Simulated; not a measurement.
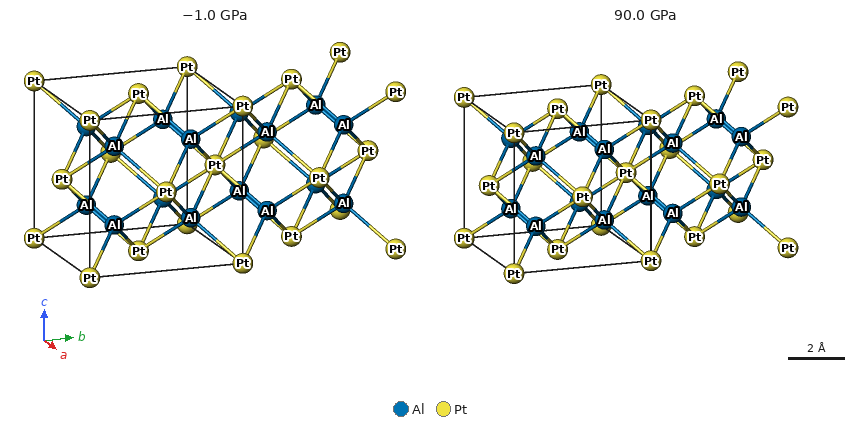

Crystalline Al2Pt (set up in Fm-3m), relaxed (cell and atoms) at several target pressures. The picture shows the first and the last member. Style: ball-and-stick. Shown: the conventional cell (4 times the calculation's cell), repeated 1 × 2 × 1 with one cell outlined, slightly off an axis. Lengths and directions refer to the drawn axes.

Computed with an electronic-structure code: DFT PBEsol, scalar-relativistic, plane waves, PAW. Settings: plane-wave cutoff 420 eV; k-point mesh 12 × 12 × 12 at −1.0 to 12.0, 14 × 14 × 14 at 25.0 to 90.0 GPa; occupations gaussian; smearing width 0.1 eV; no spin polarisation; cell and atoms relaxed; force threshold 0.008 eV/Å.

```csv
pressure (GPa),volume (Å³/atom),a (Å)
−1.0,17.209,5.911
0.0,17.085,5.897
1.0,16.963,5.883
4.0,16.621,5.843
12.0,15.873,5.754
25.0,?,?
50.0,13.672,5.474
90.0,12.355,5.293
```

Fill in the missing row.

Answer. Murnaghan's form V = V₀(1 + B′P/B₀)^(−1/B′), with V₀ = 17.085 Å³ from the row at zero pressure, fits the other rows with B₀ = 142 GPa and B′ = 3.77 (largest miss 0.017 Å³). At 25.0 GPa it gives 17.085 × (1 + 3.77 × 25.0/142)^(−1/3.77) = 14.927 Å³ per atom. The calculation gives 14.933 Å³/atom (a = 5.638 Å). The estimate is 0.006 Å³/atom too low. From the first member to the last: Al–Pt 2.559 → 2.292 Å.

The whole series:

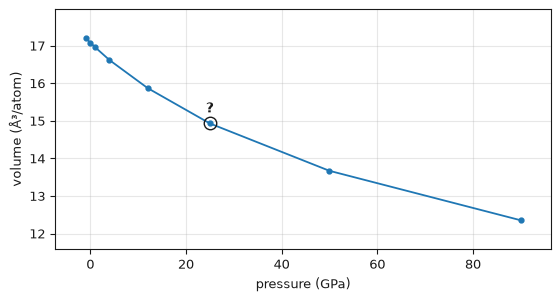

Whether another phase lies lower wasn't checked.

Time and hardware: 8 of the runs behind this (inputs of 3 atoms) needed 5.1 to 14 s of wall time each (median 10 s), on one thread of Arm Neoverse V2. Of these: PBEsol cell relaxation, 10 s. Launch command: `dft run input.yaml --threads 1 --pin off --max-ram 2560MiB --backend cpu --events-out ev --progress --plain --runs-dir out`. The hosts were shared, and the program was a development build.
